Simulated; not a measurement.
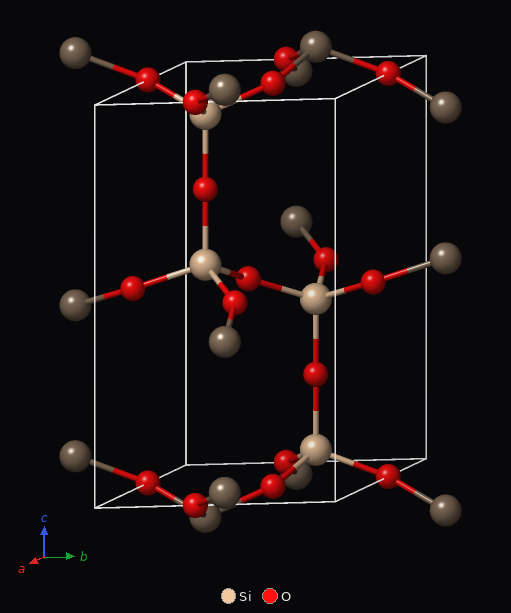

The figure gives a ball-and-stick picture of the atoms, viewed slightly off an axis. One conventional unit cell is outlined, and atoms on its boundary appear in each equivalent place. Bonded atoms from the next cells complete the picture, in fainter colours.

Sticks join O–Si up to 2.05 Å (cut-off distances).

> What ratio of elements does the structure have?

SiO$_{2}$. The cell holds 4 Si, 8 O, counting shared atoms by their share.

> Identify the Bravais lattice.

Primitive hexagonal.

> Give the space group.

P6_322 (No. 182), with Si on 4f, O on 6g and O on 2c.

> Which atoms are bonded to O?

Two Si.

It goes back to a structure listed in the Materials Project. Earlier steps of the study, as a rule a relaxation of our own, may have changed the cell and positions, so they can lie some per cent off the listed ones. It was the input of a calculation with the program.

Timing: a run of the calculation behind this (12 atoms in its input) took 18 s of wall time on 4 threads of Arm Neoverse V1, with a peak memory of 0.56 GiB. The host was shared, and the program was a development build.
